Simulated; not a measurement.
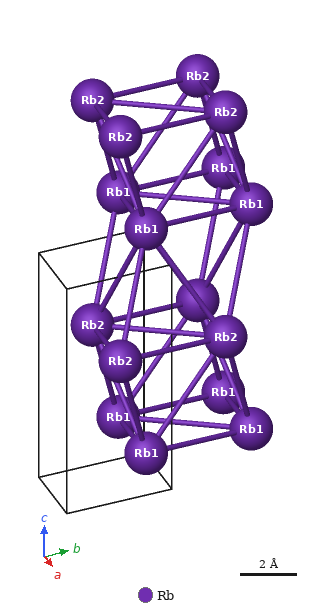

Reference structure: a symmetric starting cell of Rb. The picture is a ball-and-stick view of the cell of the calculation, repeated 2 × 2 × 2 with one cell outlined, seen slightly off an axis.

Level of theory: DFT PBE, scalar-relativistic, plane waves, PAW. Settings: plane-wave cutoff 420 eV; k-point mesh 9 × 9 × 6; occupations gaussian; smearing width 0.1 eV; no spin polarisation.

Change: The cell is strained by +7.6 % along c and −1.4 % across it (volume +4.5 %), the atoms keeping their fractional coordinates. No relaxation follows. The starting cell wasn't computed here and needn't be at equilibrium, so the pressure needn't be due to the change alone.

Input file:
```yaml
crystal:
  lattice:
    - [5.0151912059, 0.0, 0.0]
    - [-2.5075956029, 4.3432829891, 0.0]
    - [0.0, 0.0, 9.0806996662]
  atoms:
    - { symbol: Rb, position: [0.33333333, 0.66666667, 0.25] }
    - { symbol: Rb, position: [0.66666667, 0.33333333, 0.75] }
basis:
  ecutwfc: 420
kpoints:
  mp_grid: { grid: [9, 9, 6] }
hamiltonian:
  xc: pbe
scf:
  occupations: { method: gaussian, width: 0.1 }
output:
  forces: true
  stress: true
  eigenvalues: true
```

Launched with:
```bash
dft run input.yaml --threads 1 --pin off --max-ram 1331MiB --backend cpu --events-out ev --progress --plain --runs-dir out
```

### Predict the response.

The pressure is −0.2 GPa (not all of it need come from the change, since the unchanged cell can be under pressure at this level too). The principal stresses (compression positive) are −0.4 GPa along c and −0.1 GPa across it. All forces vanish by symmetry. Near-neighbour distances before and after: Rb–Rb 5.143 → 5.385 Å, Rb–Rb 5.088 → 5.015 Å. The space group stays P6_3/mmc (No. 194).

The changed structure in the same view:

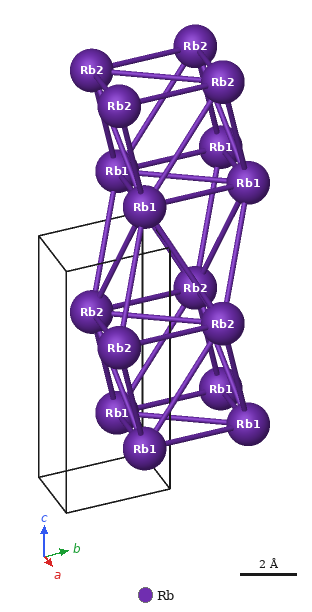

Run time: the PBE single point behind this (2 atoms in its input) took 8.6 s on one thread (processor not recorded). The program was a development build.
